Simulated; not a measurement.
YSe: several calculations on one system

Part 1: Vibrations

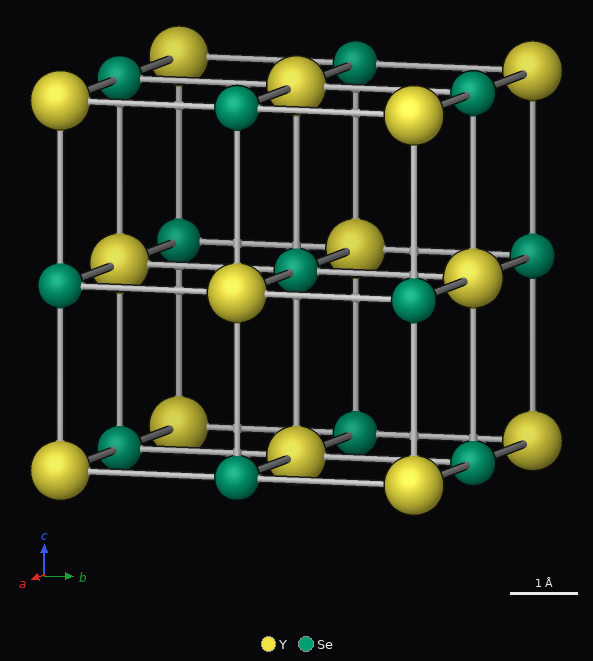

Normal modes of crystalline YSe, space group Fm-3m (No. 225), at the zone centre. Style: ball-and-stick. Shown: the conventional cell (4 times the calculation's cell), slightly off an axis. Lengths and directions refer to the drawn axes.

These are results of DFT LDA, scalar-relativistic, plane waves, PAW, not measurements.

Input
```yaml
crystal:
  lattice:
    - [0.0, 2.8223017883, 2.8223017883]
    - [2.8223017883, 0.0, 2.8223017883]
    - [2.8223017883, 2.8223017883, 0.0]
  atoms:
    - { symbol: "Y", position: [0.0, 0.0, 0.0] }
    - { symbol: Se, position: [0.5, 0.5, 0.5] }
basis:
  ecutwfc: 420
kpoints:
  mp_grid: { grid: [12, 12, 12] }
hamiltonian:
  xc: lda
scf:
  occupations: { method: fermi_dirac, width: 0.15 }
output:
  eigenvalues: true
phonons:
  method: dfpt
  eigenvectors: true
```

Launched with:
```bash
dft run input.yaml --threads 1 --pin off --max-ram 3072MiB --backend cpu --events-out ev --progress --plain --runs-dir out
```

The frequencies depend somewhat on the k-mesh and the smearing.

Give the spectrum at this point.

Answer. The calculation's cell holds 2 atoms, so there are 3 optical modes, in 1 level. The optical modes span T₁u. No level is unstable.

```json
{"level": "1", "symmetry": "T₁u", "frequency (cm⁻¹)": "218", "activity": "infrared-active"}
```

In this calculation the crystal has no gap, so free carriers would screen its infrared response.

The modes drawn as arrows (one member of each degenerate set):

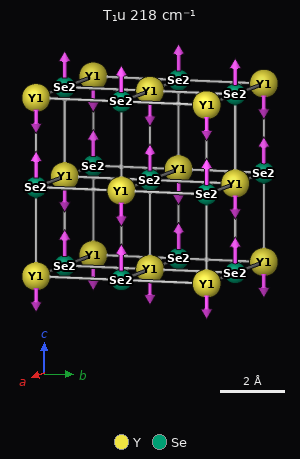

Part 2: Vibrations

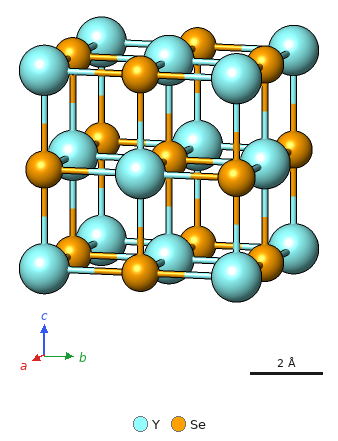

Normal modes of a crystal of YSe relaxed at 3 GPa, at the zone centre. A ball-and-stick model of the conventional cell (4 times the calculation's cell), seen slightly off an axis. Lengths and directions refer to the drawn axes.

These are results of an electronic-structure code, DFT LDA, scalar-relativistic, plane waves, PAW, not measurements.

Input file:
```yaml
crystal:
  lattice:
    - [0.0, 2.7940526681, 2.7940526681]
    - [2.7940526681, 0.0, 2.7940526681]
    - [2.7940526681, 2.7940526681, 0.0]
  atoms:
    - { symbol: "Y", position: [0.0, 0.0, 0.0] }
    - { symbol: Se, position: [0.5, 0.5, 0.5] }
basis:
  ecutwfc: 420
kpoints:
  mp_grid: { grid: [14, 14, 14] }
hamiltonian:
  xc: lda
scf:
  occupations: { method: fermi_dirac, width: 0.15 }
output:
  eigenvalues: true
phonons:
  method: dfpt
  eigenvectors: true
```

Run as
```bash
dft run input.yaml --threads 1 --pin off --max-ram 3072MiB --backend cpu --events-out ev --progress --plain --runs-dir out
```

The frequencies depend somewhat on the k-mesh and the smearing.

Q: Which optical modes does it have, at what frequencies, and is it stable there?

A: The calculation's cell holds 2 atoms, so there are 3 optical modes, in 1 level. The optical modes span T₁u. No level is unstable.

```json
{"level": "1", "symmetry": "T₁u", "frequency (cm⁻¹)": "231", "activity": "infrared-active"}
```

In this calculation the crystal has no gap, so free carriers would screen its infrared response.

The displacement patterns (one member of each degenerate set):

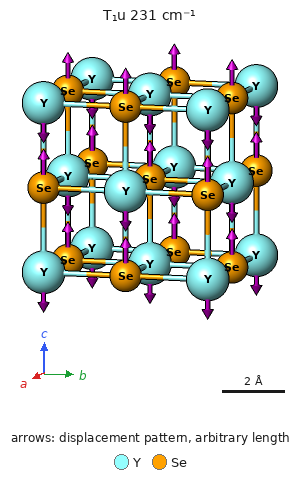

Part 3: One mode

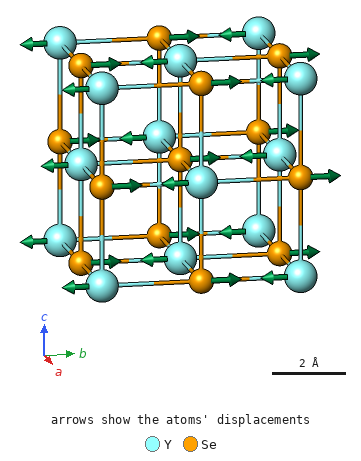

One vibrational mode of crystalline YSe at 0.98 times its rest volume at the zone centre. The green arrows are the displacements of the atoms (eigenvector over the root of the mass), of arbitrary overall length and sign. The picture is a ball-and-stick view of the conventional cell (4 times the calculation's cell), seen slightly off an axis. Lengths and directions refer to the drawn axes.

All numbers below come from an electronic-structure code, DFT LDA, scalar-relativistic, plane waves, PAW.

Input
```yaml
crystal:
  lattice:
    - [0.0, 2.8033595948, 2.8033595948]
    - [2.8033595948, 0.0, 2.8033595948]
    - [2.8033595948, 2.8033595948, 0.0]
  atoms:
    - { symbol: "Y", position: [0.0, 0.0, 0.0] }
    - { symbol: Se, position: [0.5, 0.5, 0.5] }
basis:
  ecutwfc: 420
kpoints:
  mp_grid: { grid: [12, 12, 12] }
hamiltonian:
  xc: lda
scf:
  occupations: { method: fermi_dirac, width: 0.15 }
output:
  eigenvalues: true
phonons:
  method: dfpt
  eigenvectors: true
```

Launched with:
```bash
dft run input.yaml --threads 1 --pin off --max-ram 3072MiB --backend cpu --events-out ev --progress --plain --runs-dir out
```

The frequencies depend somewhat on the k-mesh and the smearing.

**Describe the mode and give its frequency.**

This is the T₁u mode (triply degenerate; one member of the set is drawn) at 226 cm⁻¹, the only optical level, infrared-active by symmetry. The Se sublattice moves against the Y sublattice, along b; it stretches short Se–Y bonds (2.80 Å); the kinetic energy is shared as Se 53 %, Y 47 %. In this calculation the crystal has no gap, so free carriers would screen its infrared response.

Part 4: Softest mode

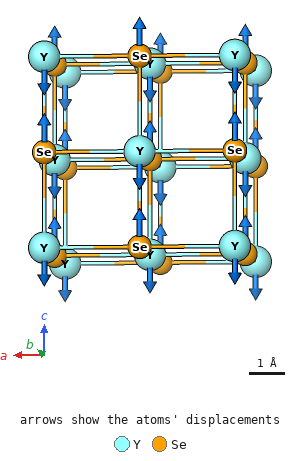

The lowest optical mode of a crystal of YSe relaxed at 10 GPa, space group Fm-3m (No. 225), at the zone centre. Displacements are drawn as blue arrows; their common scale and sign are arbitrary. Style: ball-and-stick. Shown: the conventional cell (4 times the calculation's cell), from a free direction. Lengths and directions refer to the drawn axes.

All numbers below come from DFT LDA, scalar-relativistic, plane waves, PAW. Settings: plane-wave cutoff 420 eV; k-point mesh 14 × 14 × 14; occupations fermi dirac; smearing width 0.15 eV; target pressure 10 GPa; no spin polarisation.

The frequencies depend somewhat on the k-mesh and the smearing.

### Is the structure stable against all modes at this point?

Yes: this softest mode has a real frequency, and so have all others here. That speaks for this wave vector alone: the rest of the zone isn't judged here. This is the T₁u mode (triply degenerate; one member of the set is drawn) at 256 cm⁻¹, the only optical level, infrared-active by symmetry. The Se sublattice moves against the Y sublattice, along c; it stretches short Se–Y bonds (2.74 Å); the kinetic energy is shared as Se 53 %, Y 47 %. In this calculation the crystal has no gap, so free carriers would screen its infrared response.

Part 5: Softest mode

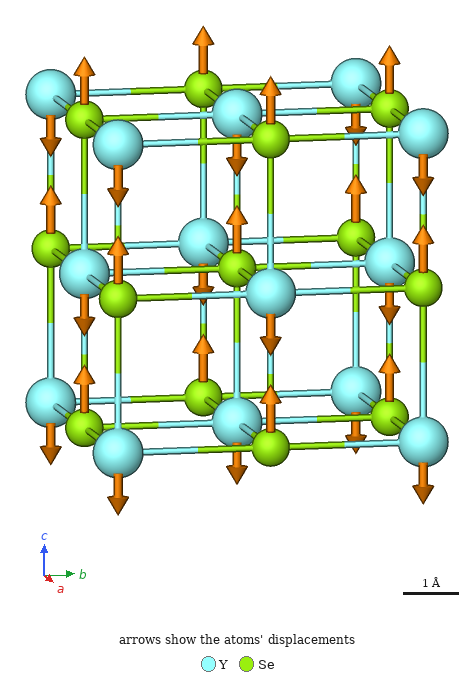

The lowest optical mode of a crystal of YSe at 1.02 times its rest volume, space group Fm-3m (No. 225), at the zone centre. The orange arrows are the displacements of the atoms (eigenvector over the root of the mass), of arbitrary overall length and sign. Style: ball-and-stick. Shown: the conventional cell (4 times the calculation's cell), slightly off an axis. Lengths and directions refer to the drawn axes.

Level of theory: DFT LDA, scalar-relativistic, plane waves, PAW.

Input file:
```yaml
crystal:
  lattice:
    - [0.0, 2.8409930733, 2.8409930733]
    - [2.8409930733, 0.0, 2.8409930733]
    - [2.8409930733, 2.8409930733, 0.0]
  atoms:
    - { symbol: "Y", position: [0.0, 0.0, 0.0] }
    - { symbol: Se, position: [0.5, 0.5, 0.5] }
basis:
  ecutwfc: 420
kpoints:
  mp_grid: { grid: [12, 12, 12] }
hamiltonian:
  xc: lda
scf:
  occupations: { method: fermi_dirac, width: 0.15 }
output:
  eigenvalues: true
phonons:
  method: dfpt
  eigenvectors: true
```

Run as
```bash
dft run input.yaml --threads 1 --pin off --max-ram 3072MiB --backend cpu --events-out ev --progress --plain --runs-dir out
```

The frequencies depend somewhat on the k-mesh and the smearing.

Is the structure stable against all modes at this point?

Answer. Yes: this softest mode has a real frequency, and so have all others here. That speaks for this wave vector alone: the rest of the zone isn't judged here. This is the T₁u mode (triply degenerate; one member of the set is drawn) at 210 cm⁻¹, the only optical level, infrared-active by symmetry. The Se sublattice moves against the Y sublattice, along c; it stretches short Se–Y bonds (2.84 Å); the kinetic energy is shared as Se 53 %, Y 47 %. In this calculation the crystal has no gap, so free carriers would screen its infrared response.

Time and hardware: 5 timed runs behind this (LDA phonon) took 77 s to 1.9 min of wall time each (median 79 s), on one thread of Arm Neoverse N1. The hosts were shared with other jobs. The program was a development build.
